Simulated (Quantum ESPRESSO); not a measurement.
**AlGaP2: 7 runs along one coordinate**

System: AlGaP2 (4 atoms in the cell).
Method: Kohn-Sham DFT of a periodic cell, PBEsol, GBRV 1.5 PBEsol, no spin polarisation (Quantum ESPRESSO 7.5).

The 7 runs differ only in the geometry, by an even scaling of the cell at fixed fractional positions. The structure derives from a Materials Project entry.

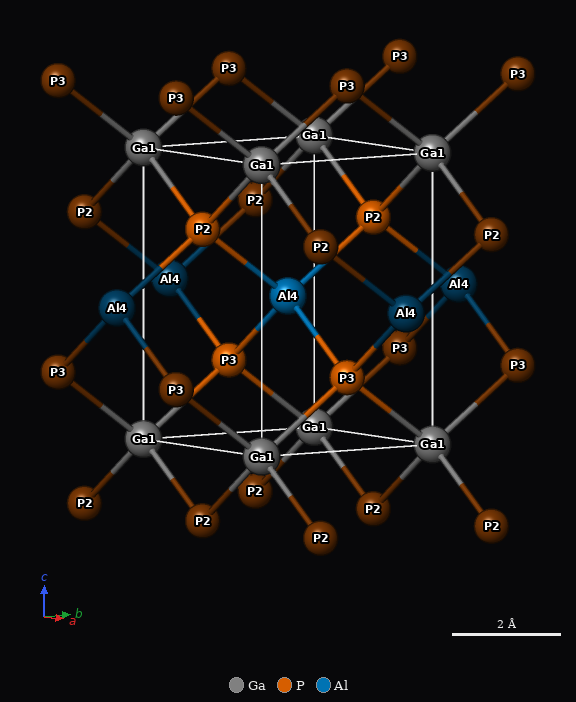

Figure 1. The structure of run 4 (ball-and-stick view of the cell of the calculation, seen at an oblique angle; neighbours outside the cell are drawn fainter; atoms are numbered from 1 in the order of the input). An atom can appear more than once, as a periodic image.

### Input of run 4
```
&CONTROL
  calculation = 'scf'
  prefix = 'pwscf'
  outdir = './tmp'
  pseudo_dir = './pseudo'
  tstress = .true.
  disk_io = 'nowf'
/
&SYSTEM
  ibrav = 0
  nat = 4
  ntyp = 3
  ecutwfc = 56
  ecutrho = 448
  nbnd = 24
  occupations = 'smearing'
  smearing = 'fd'
  degauss = 0.00367493
/
&ELECTRONS
  conv_thr = 8d-10
  electron_maxstep = 120
  mixing_beta = 0.5
/
ATOMIC_SPECIES
Ga    69.7230 ga_pbesol_v1.4.uspp.F.UPF
P     30.9738 p_pbesol_v1.5.uspp.F.UPF
Al    26.9815 al_pbesol_v1.uspp.F.UPF
CELL_PARAMETERS angstrom
   3.8654923400    0.0000000000    0.0000000000
   0.0000000000    3.8654923400    0.0000000000
   0.0000000000    0.0000000000    5.4556078100
ATOMIC_POSITIONS crystal
Ga     0.0000000000    0.0000000000    0.0000000000
P      0.5000000000    0.0000000000    0.7496088000
P      0.0000000000    0.5000000000    0.2503912000
Al     0.5000000000    0.5000000000    0.5000000000
K_POINTS automatic
7 7 5 0 0 0
```

Command:
```bash
OMP_NUM_THREADS=1 mpirun -n 2 pw.x -nk 2 -in pw.in > pw.out
```

Lattice vectors (Å) and fractional positions of run 4:
```
   3.865492    0.000000    0.000000
   0.000000    3.865492    0.000000
   0.000000    0.000000    5.455608
Ga  0.000000  0.000000  0.000000
P   0.500000  0.000000  0.749609
P   0.000000  0.500000  0.250391
Al  0.500000  0.500000  0.500000
```

Run 3 differs from it as follows:
```diff
-   3.8654923400    0.0000000000    0.0000000000
-   0.0000000000    3.8654923400    0.0000000000
-   0.0000000000    0.0000000000    5.4556078100
+   3.8395486567    0.0000000000    0.0000000000
+   0.0000000000    3.8395486567    0.0000000000
+   0.0000000000    0.0000000000    5.4189918892
```

### Results, with one run withheld

| run | volume per atom (Å³) | free energy per atom, from the lowest run given (meV) | pressure (GPa) | gap on the mesh (eV) |
| --- | --- | --- | --- | --- |
| 1 | 19.157 | 18.64 | 5.54 | 1.39 |
| 2 | 19.564 | 7.30 | 3.35 | 1.43 |
| 3 | 19.972 | ? | ? | ? |
| 4 | 20.379 | 0.00 | −0.41 | 1.51 |
| 5 | 20.787 | 3.02 | −2.00 | 1.54 |
| 6 | 21.195 | 9.90 | −3.43 | 1.57 |
| 7 | 21.602 | 20.24 | −4.72 | 1.59 |

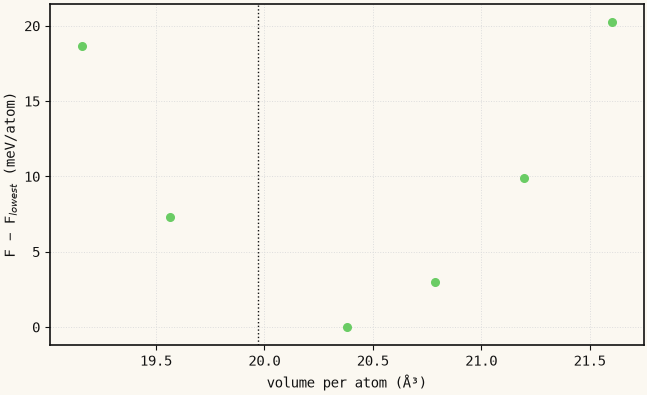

Figure 2. Free energy per atom of the runs given; the dotted line marks run 3.

What should run 3 give?

A cubic polynomial in V^(−2/3) (the Birch–Murnaghan form), fitted to the 6 runs given, misses them by at most 0.01 meV per atom. With x = V^(−2/3) − 0.13387 Å⁻², it reads F = 0.099642 − 752.01 x + 6.7536e+05 x² + 7.8727e+05 x³ (meV per atom). At run 3 it gives 1.26 meV per atom, and the run itself gives 1.26. The slope of the fit gives a pressure −dF/dV of 1.40 GPa there, and the run prints 1.37 GPa. The fit has its minimum at 20.290 Å³ per atom, where V d²F/dV² gives 85.8 GPa. Cell shape and fractional positions are held, so this is the stiffness under even scaling; the relaxed bulk modulus wasn't computed. The gap on the mesh goes, without turning, from 1.39 eV in run 1 to 1.59 eV in run 7; run 3 has 1.47 eV. These are gaps of this functional on this mesh, which can miss the band edges; they aren't the measured gap.

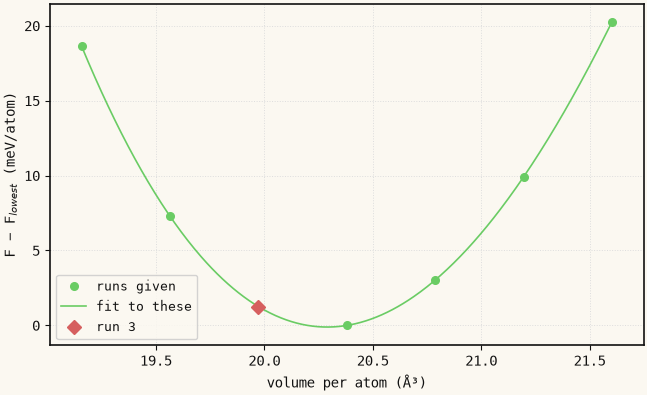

Figure 3. The fit and the withheld run.

### Some lines of the output (run 3)
```
[...]
     total energy              =    -451.28917240 Ry
     total energy              =    -452.61331030 Ry
     total energy              =    -452.75353180 Ry
     total energy              =    -452.75553031 Ry
     total energy              =    -452.75786822 Ry
     total energy              =    -452.75794576 Ry
     total energy              =    -452.75808177 Ry
     total energy              =    -452.75809289 Ry
     total energy              =    -452.75809305 Ry
     the Fermi energy is     7.1998 ev
!    total energy              =    -452.75809305 Ry
     The total energy is F=E-TS. E is the sum of the following terms:
     Computing stress (Cartesian axis) and pressure
          total   stress  (Ry/bohr**3)                   (kbar)     P=       13.65
```

Notes on the run: negative rho.

Cost: 7 timed runs behind this (PBEsol single point; inputs of 4 atoms) took 46 to 62 s of wall time each (median 51 s), on 2 MPI ranks of Intel Xeon Platinum 8375C (Ice Lake). The hosts were shared, so the times are rough.
